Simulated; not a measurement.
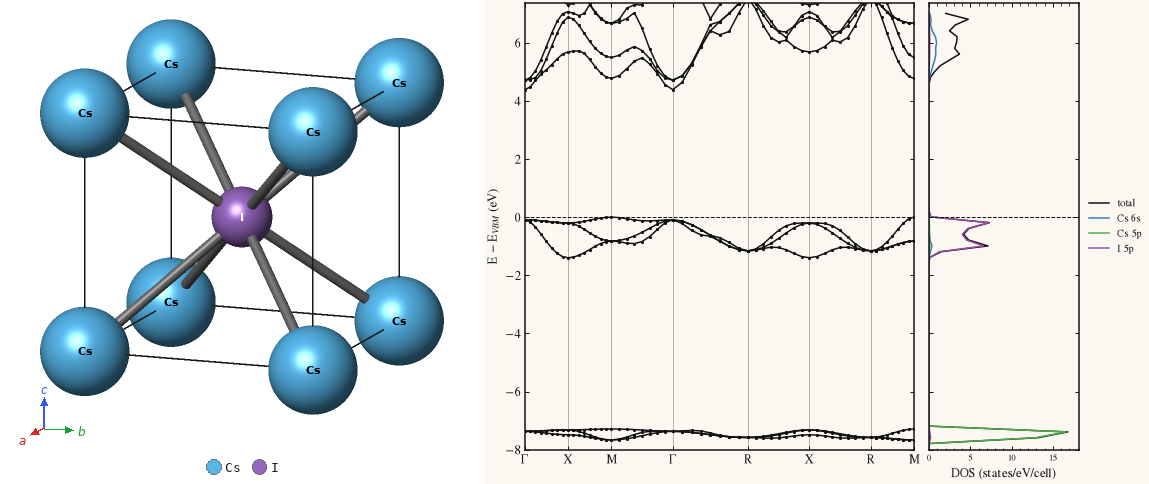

Band structure and density of states, beside the structure. Energies are counted from the top of the valence band. The path runs straight from each named point to the next. The partial curves are projected on atomic shells; they sum to less than the total at higher energies, where shells without a projector contribute.

Calculation on CsI, space group Pm-3m, 2 atoms in the cell.

Computed with an electronic-structure code: DFT, r2SCAN, all-electron LAPW, scalar-relativistic, no spin polarisation, 7×7×7 k mesh.

### Read off the fundamental gap and say whether it is direct.

The material is gapped. The gap along this path is 4.39 eV and indirect, from the valence-band top at M to the conduction-band bottom at Γ; the smallest direct gap is 4.48 eV, at Γ.

### How many bands meet at the valence-band top?

The top valence level at M is a single band, not degenerate (spin aside).

Spin-orbit coupling is left out, which matters for I.

Timing: the run behind this (2 atoms in its input) took 13 s of wall time on one thread (processor not recorded). The program was a development build.
